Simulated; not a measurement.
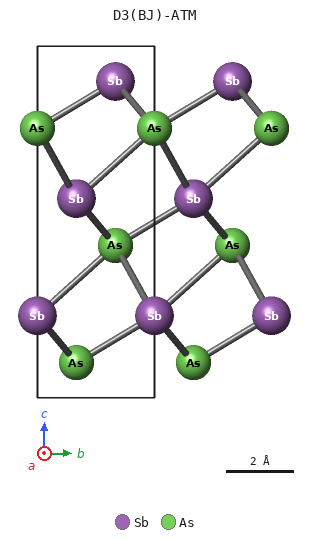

A crystal of SbAs (set up in R3m), relaxed (cell and atoms) with several dispersion corrections. The picture shows the result with D3(BJ)-ATM. The picture is a ball-and-stick view of the conventional cell (3 times the calculation's cell), repeated 1 × 2 × 1 with one cell outlined, seen along the a axis. Lengths and directions refer to the drawn axes.

Computed with an electronic-structure code: PBE, built-in PAW. Settings: plane-wave cutoff 420 eV; k-point mesh 8 × 8 × 8; occupations fermi-dirac; smearing width 0.05 eV; no spin polarisation; cell and atoms relaxed; force threshold 0.01 eV/Å.

| dispersion correction | volume (Å³/atom) | a (Å) | c (Å) |
| --- | --- | --- | --- |
| D4 | ? | ? | ? |
| D3(BJ)-ATM | 25.198 | 4.064 | 10.568 |
| D3(BJ) | 25.042 | 4.060 | 10.523 |
| none | 26.817 | 4.103 | 11.038 |

Question: Estimate the missing row from the others, and compare with the calculation.

Answer: With D4 the volume is the smallest of the series, below D3(BJ) (25.042). The calculation gives 25.030 Å³/atom (a = 4.060 Å, c = 10.518 Å). In order of volume: D4 ≈ D3(BJ) < D3(BJ)-ATM < none; the spread is 7.1 %.

Whether another phase lies lower wasn't checked.

Timing: 4 timed runs behind this (inputs of 2 atoms) needed 19 to 24 s of wall time each, on 2 threads of Arm Neoverse V2. For example: PBE cell relaxation, 19 s; PBE+D3(BJ) cell relaxation, 22 s; PBE+D4 cell relaxation, 24 s. Each time covers all that its run computed. The hosts were shared, so the times are rough. The program was a development build.
